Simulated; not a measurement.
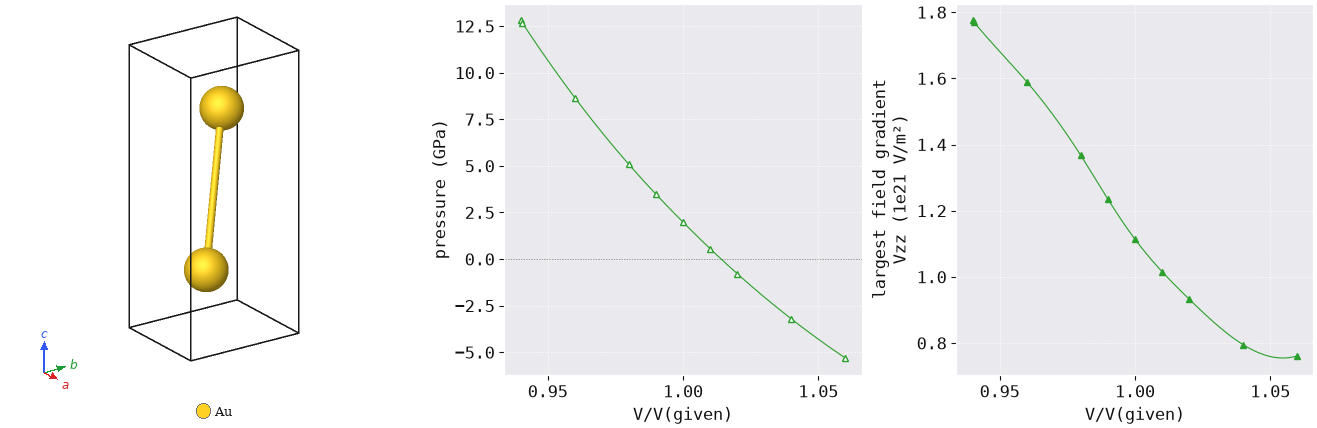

Figure. Pressure and largest field gradient Vzz against V/V(given) for Au, space group P6_3/mmc (No. 194). The conventional cell is drawn beside the plot.

V(given) is 17.77 Å³/atom.

The pressure falls from 12.8 GPa at V/V(given) 0.9400 to −5.3 GPa at 1.0600, and changes sign near 1.014. The largest field gradient Vzz falls from 1.775 1e21 V/m² at V/V(given) 0.9400 to 0.761 1e21 V/m² at 1.0600. The volume at zero pressure from a fit of the pressures is 18 Å³/atom. The bulk modulus from that fit is 135 GPa.

Calculation: periodic Kohn-Sham DFT of a crystal at fixed atoms, scaled to the stated factor times the given cell; pressure positive in compression. Level: PBE, no spin-orbit coupling.

method all-electron PAW; relativity scalar; k mesh 14×14×8; occupations Fermi–Dirac; smearing width 0.03 eV; nucleus Gaussian.

Cell as given: a = 2.900 Å, b = 2.900 Å, c = 4.880 Å, α = 90.00°, β = 90.00°, γ = 120.00°; 2 atoms.

Keep in mind: field gradient without spin-orbit coupling on heavy atoms; no gap: field gradients move with the k mesh; no spin-orbit coupling on heavy atoms; the atomic fractions, and in a volume scan the shape, are frozen while scaling, which makes layered, chain and framework solids too stiff.

One of the inputs:
```
crystal:
  lattice:
    - [2.8999984104, 0.0, 0.0]
    - [-1.4499992052, 2.5114722944, 0.0]
    - [0.0, 0.0, 4.88]
  atoms:
    - { symbol: Au, position: [0.3333333333, 0.6666666667, 0.75] }
    - { symbol: Au, position: [0.6666666667, 0.3333333333, 0.25] }
kpoints:
  mp_grid: { grid: [14, 14, 8] }
  band_path:
    path:
      - [0.0, 0.0, 0.0]
      - [0.5, 0.0, 0.0]
      - [0.3333333333, 0.3333333333, 0.0]
      - [0.0, 0.0, 0.0]
      - [0.0, 0.0, 0.5]
      - [0.5, 0.0, 0.5]
      - [0.3333333333, 0.3333333333, 0.5]
      - [0.0, 0.0, 0.5]
      - [0.5, 0.0, 0.5]
    npoints: 8
scf:
  occupations: { method: fermi_dirac, width: 0.03 }
hamiltonian:
  xc: pbe
  pseudopotentials: { kind: all_electron, datasets: crystal }
output:
  forces: true
  stress: true
  eigenvalues: true
  efg: { contact_densities: true }
```

Launched with:
```bash
dft run input.yaml --threads 1 --pin off --max-ram 3072MiB --backend cpu --events-out ev --progress --plain --runs-dir out
```

Cost: 10 timed runs behind this (inputs of 2 atoms) took 8.7 to 16 s of wall time each (median 10 s), on one thread of Arm Neoverse V2. The hosts were shared, so the times are rough. The program was a development build.
